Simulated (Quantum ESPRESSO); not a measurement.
## Relaxation of cell and atoms of GeSe

- system: GeSe (Pnma, 8 atoms in the cell)
- method: Kohn-Sham DFT of a periodic cell, RPBE with D4, PseudoDojo 0.4.1 SR PBE standard, no spin polarisation (Quantum ESPRESSO 7.5)

The structure derives from an entry of the Crystallography Open Database.

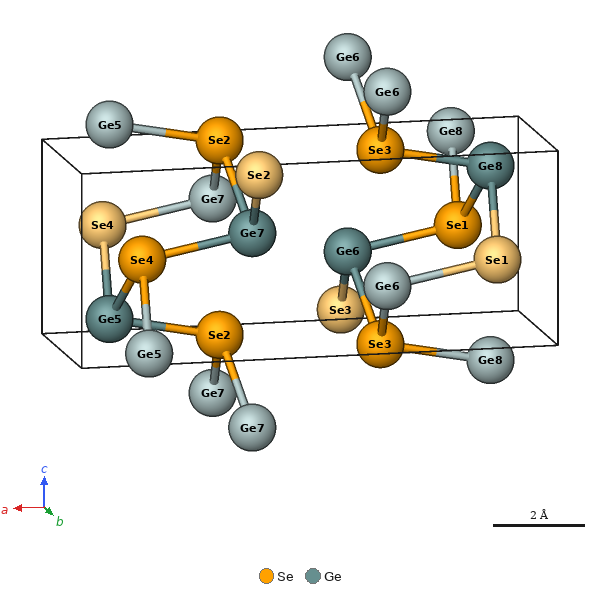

Figure 1. The input geometry (ball-and-stick view of the cell of the calculation, seen at an oblique angle; neighbours outside the cell are drawn fainter; atoms are numbered from 1 in the order of the input). An atom can appear more than once, as a periodic image.

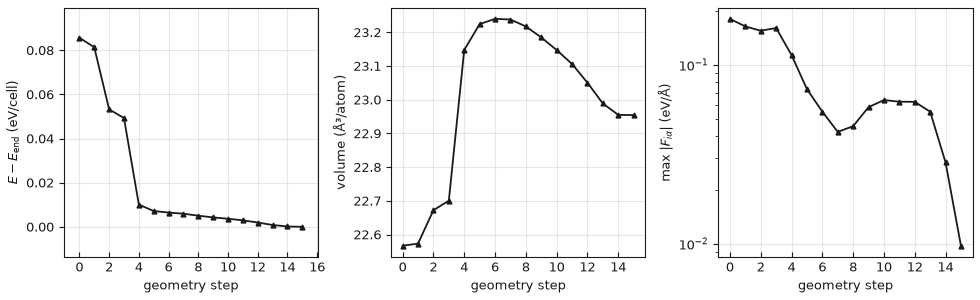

Figure 2. Progress of the relaxation, step by step (steps are counted from 0).

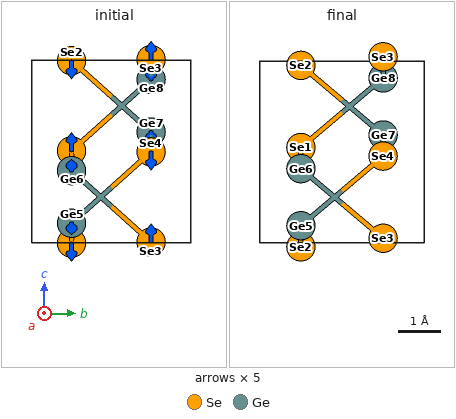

Figure 3. Before (left) and after (right) the relaxation, at one scale (ball-and-stick view of the cell of the calculation, along the a axis). The blue arrows give the displacements (without the part carried along by the change of the cell), magnified 5 times. Over 15 geometry steps the energy falls by 85.7 meV per cell of the calculation. The largest force component goes from 0.18 to 0.0098 eV/Å. The largest moves relative to the cell, 0.11 Å, are those of Se1, Se2, Se3 and Se4. Largest moves by element: Se 0.11 Å, Ge 0.09 Å. The volume changes by +1.7 %, with a 10.790 → 10.673 Å (−1.1 %), b 3.820 → 3.949 Å (+3.4 %), c 4.380 → 4.358 Å (−0.5 %). Among the contacts that change: Se1–Ge6 2.538 → 2.516 Å, Se1–Ge8 2.582 → 2.591 Å. Among the angles that change: Ge6–Se3–Ge6 95.4° → 99.3°, Se3–Ge6–Se3 95.4° → 99.3°, Se1–Ge6–Se3 90.8° → 94.0°. The space group stays Pnma (No. 62). (Atoms are counted from 1 in the order of the input.)

The input that produced these results follows, with the program's output.

## The input
```python
import numpy as np
from ase.calculators.espresso import Espresso, EspressoProfile
from ase import Atoms

atoms = Atoms(['Se', 'Se', 'Se', 'Se', 'Ge', 'Ge', 'Ge', 'Ge'],
              cell=[[10.79, 0.0, 0.0], [0.0, 3.82, 0.0], [0.0, 0.0, 4.38]],
              scaled_positions=[[0.148, 0.25, 0.503], [0.648, 0.25, 0.997], [0.352, 0.75, 0.003], [0.852, 0.75, 0.497], [0.879, 0.25, 0.106], [0.379, 0.25, 0.394], [0.621, 0.75, 0.606], [0.121, 0.75, 0.894]],
              pbc=True)

input_data = {
    'control': {'calculation': 'scf', 'prefix': 'pwscf', 'outdir': './tmp', 'tprnfor': True, 'tstress': True, 'disk_io': 'low'},
    'system': {'ecutwfc': 86.0, 'nbnd': 76, 'input_dft': 'rpbe', 'occupations': 'smearing', 'smearing': 'fd', 'degauss': 0.00367493},
    'electrons': {'conv_thr': 1.6e-09, 'electron_maxstep': 120, 'mixing_beta': 0.5},
}
pseudopotentials = {'Ge': 'Ge.upf', 'Se': 'Se.upf'}
profile = EspressoProfile(command='pw.x', pseudo_dir='pseudo')
dft = Espresso(profile=profile, input_data=input_data, pseudopotentials=pseudopotentials, kpts=(1, 3, 2), koffset=(0, 0, 0))
from ase.calculators.mixing import SumCalculator
from dftd4.ase import DFTD4
d4 = DFTD4(method='rpbe')
atoms.calc = SumCalculator([dft, d4])

from ase.optimize import BFGS
from ase.filters import FrechetCellFilter
done = BFGS(FrechetCellFilter(atoms), trajectory='opt.traj').run(fmax=0.02, steps=30)
print('converged', done)
print('cell (A)', np.round(atoms.cell.cellpar(), 5))
print(f'energy {atoms.get_potential_energy():.8f} eV')
print('forces (eV/A)')
print(np.round(atoms.get_forces(), 6))
print('stress (eV/A^3, Voigt)')
print(np.round(atoms.get_stress(), 8))
print(f'Fermi level {dft.get_fermi_level():.4f} eV')
print(f'D4 part {d4.get_potential_energy(atoms):.8f} eV')
atoms.write('final.traj')
```

Launch command:
```bash
OMP_NUM_THREADS=1 python run.py
```

## What the program printed
```
Step          Energy          fmax
BFGS:    0   -22938.769927        0.292711
BFGS:    1   -22938.774217        0.296452
BFGS:    2   -22938.802358        0.337992
BFGS:    3   -22938.806317        0.322743
BFGS:    4   -22938.845533        0.113806
BFGS:    5   -22938.848439        0.073310
BFGS:    6   -22938.849141        0.054724
BFGS:    7   -22938.849651        0.055173
BFGS:    8   -22938.850569        0.060145
BFGS:    9   -22938.851324        0.057966
BFGS:   10   -22938.851962        0.063292
BFGS:   11   -22938.852654        0.061798
BFGS:   12   -22938.853649        0.061657
BFGS:   13   -22938.854772        0.054298
BFGS:   14   -22938.855442        0.028277
BFGS:   15   -22938.855604        0.011085
converged True
cell (A) [10.6726   3.94857  4.35761 90.      90.      90.     ]
energy -22938.85560374 eV
forces (eV/A)
[[ 0.007853  0.       -0.002126]
 [ 0.007853 -0.        0.002126]
 [-0.007853  0.       -0.002126]
 [-0.007853 -0.        0.002126]
 [ 0.008799  0.       -0.004207]
 [ 0.008799 -0.        0.004207]
 [-0.008799  0.       -0.004207]
 [-0.008799 -0.        0.004207]]
stress (eV/A^3, Voigt)
[ 5.7770e-05 -4.8290e-04  2.6731e-04  0.0000e+00 -0.0000e+00 -0.0000e+00]
Fermi level 9.9026 eV
D4 part -6.48107166 eV
```

## Summary

| quantity | value |
| --- | --- |
| outcome | converged |
| space group (tolerance 0.01 Å) | Pnma (62) |
| electrons treated | 120 |
| free energy | −22938.8576 eV |
| dispersion energy | −6.4811 eV |
| Fermi energy | 9.903 eV |
| gap on the k-point mesh | 1.28 eV |
| pressure | 0.01 GPa |
| final volume | 183.64 Å³ |
| largest force (length of the vector) at the end | 0.010 eV/Å |
| final cell | a = 10.673 Å, b = 3.949 Å, c = 4.358 Å, α = 90.00°, β = 90.00°, γ = 90.00° |
| hardware | 1 thread of AMD EPYC (Zen 3), 24 GiB of memory available, shared host |
| wall time | 19 min |
| peak memory | 0.35 GiB |

Further notes kept with the run: potentials made for another functional. Points of doubt noted for this run: coarse mesh; potentials made for another functional. The mesh needn't hold the band edges, so the true gap of this method can differ. The k-point mesh may be coarse for a cell of this size, so the results may not be converged.
